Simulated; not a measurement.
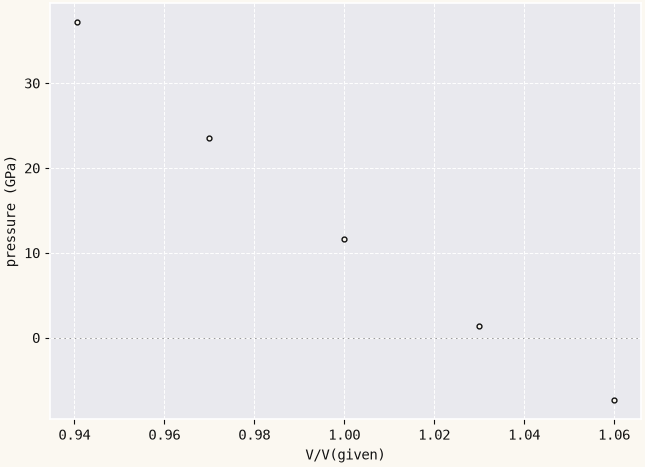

**Figure.** Pressure against V/V(given) for NbC, space group Fm-3m (No. 225).

V(given) is 10.65 Å³/atom.

The pressure falls from 37.2 GPa at V/V(given) 0.941 to −7.4 GPa at 1.060, and changes sign near 1.035. The volume at zero pressure from a fit of the pressures is 11 Å³/atom. The bulk modulus from that fit is 320 GPa.

Calculation: periodic Kohn-Sham DFT of a crystal at fixed atoms, scaled to the stated factor times the given cell; pressure positive in compression. Level: PBEsol.

```tsv
setting	value
method	frozen-core PAW
relativity	scalar
k mesh	14×14×14
occupations	Fermi–Dirac
smearing width	0.08 eV
wave cutoff	420 eV
PAW set	soft_2
```

Cell as given: a = 3.111 Å, b = 3.111 Å, c = 3.111 Å, α = 60.00°, β = 60.00°, γ = 60.00°; 2 atoms.

Caveats: PAW files made with PBE.

Run times: 5 timed runs behind this (inputs of 2 atoms) needed 3.1 to 13 s of wall time each (median 3.2 s), on one thread of Arm Neoverse V2 or Intel Xeon Platinum 8488C (Sapphire Rapids). The hosts were shared with other jobs. The program was a development build.
